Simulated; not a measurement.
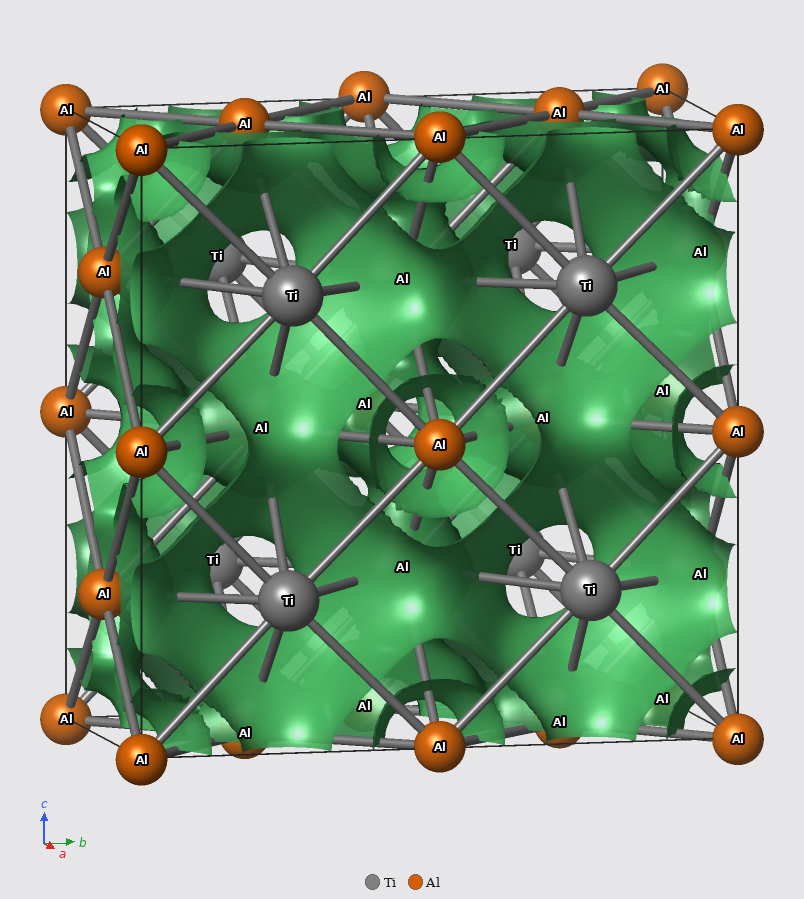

TiAl3. Isosurface of the ELF at 0.55 (green), seen slightly off an axis. Core shells and regions of very low density are left out. Sticks mark near contacts.

Space group Amm2; a cell that goes back to a database of computed crystals (as listed there, or changed since), not necessarily the ambient phase; not relaxed (largest force 1.0 eV/Å); computed without spin polarisation; PAW files of the earlier set (soft_1).

The calculation used DFT PBEsol, scalar-relativistic, plane waves, PAW.

In a PAW calculation such maps are meaningful between the atoms, not at the nuclei.

```
Ti Al
1.0
     3.94796    0.00000    0.00000
     0.00000    7.89592    0.00000
     0.00000    0.00000    7.89592
Ti Al
4 12
Direct
  0.00000 0.24661 0.25000
  0.00000 0.74661 0.75000
  0.00000 0.25339 0.75000
  0.00000 0.75339 0.25000
  0.50000 0.00000 0.23609
  0.50000 0.50000 0.73609
  0.50000 0.00000 0.76391
  0.50000 0.50000 0.26391
  0.50000 0.23609 0.00000
  0.50000 0.73609 0.50000
  0.50000 0.26391 0.50000
  0.50000 0.76391 0.00000
  0.00000 0.00000 0.99770
  0.00000 0.50000 0.49770
  0.00000 0.00000 0.50230
  0.00000 0.50000 0.00230
```

Identify the bonds, lone pairs and shells in this picture.

Answer. The surface consists of one network that runs through the whole crystal, counted in one cell of 16 atoms. Any copies at cell faces, edges or corners count once.

Values along some short contacts:
Al–Al (2.64 Å): the ELF peaks at about 0.75 between the atoms. Ti–Al (2.77 Å): the ELF is about 0.35 at the midpoint.

Does the calculation give a band gap?

Answer. It is gapless in this calculation (a metal or semimetal).

The PBEsol single point behind this (8 atoms in its input) needed 21 s on 4 threads of Arm Neoverse V1, with a peak memory of 0.77 GiB. The command was `dft run input.yaml --threads 4 --pin off --max-ram 8192MiB --backend cpu --events-out ev --progress --plain --runs-dir out`. The host was shared, and the program was a development build.
